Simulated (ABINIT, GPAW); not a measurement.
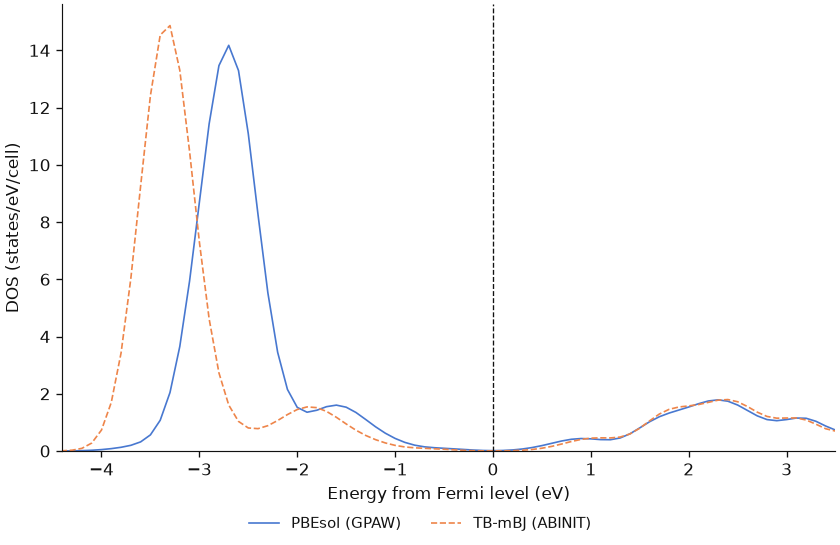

Total densities of states of CsCl-type RbAu, space group Pm-3m, 2 atoms in the cell (cubic a = 4.098 Å), by two methods on the same cell. The DOS curves are built from the levels of the k mesh with Gaussians 0.55 eV wide, which also blur the band edges; ripples of that width can come from the mesh. Each is counted from its own Fermi level.

**What changes from one method to the other?**

PBEsol (GPAW) gives a gap of 0.11 eV and TB-mBJ (ABINIT) gives a gap of 0.51 eV. In the window shown, the tallest filled peak lies at −2.7 eV in PBEsol (GPAW) and −3.3 eV in TB-mBJ (ABINIT).

Settings. PBEsol (GPAW): PAW data sets generated in the run's folder for this functional, no spin polarisation, no spin-orbit coupling, 7×7×7 k mesh, 600 eV cutoff, Fermi-Dirac smearing of 0.05 eV (GPAW 26.7.0). TB-mBJ (ABINIT): JTH PAW LDA v2.0, no spin polarisation, no spin-orbit coupling, 7×7×7 k mesh, 653 eV cutoff, Fermi-Dirac smearing of 0.05 eV (ABINIT).

Gaps are the smallest over all k points computed. The two runs differ in program as well. The mesh misses the band edges, which the band path finds closer together. Spin-orbit coupling is left out, which matters for Au. LDA, GGA and most meta-GGA functionals understate gaps. TB-mBJ (ABINIT): the constant c of TB-mBJ comes from the pseudo density here, which moves gaps by up to 0.3 eV between sets of potentials. TB-mBJ (ABINIT): the PAW data sets were made with another functional.

Wall times with 2 atoms in the input: PBEsol band structure in GPAW, 1.8 min on one thread of Intel Xeon at 2.5 GHz (Skylake/Cascade Lake). The times give a sense of scale. The hosts were shared with other jobs.
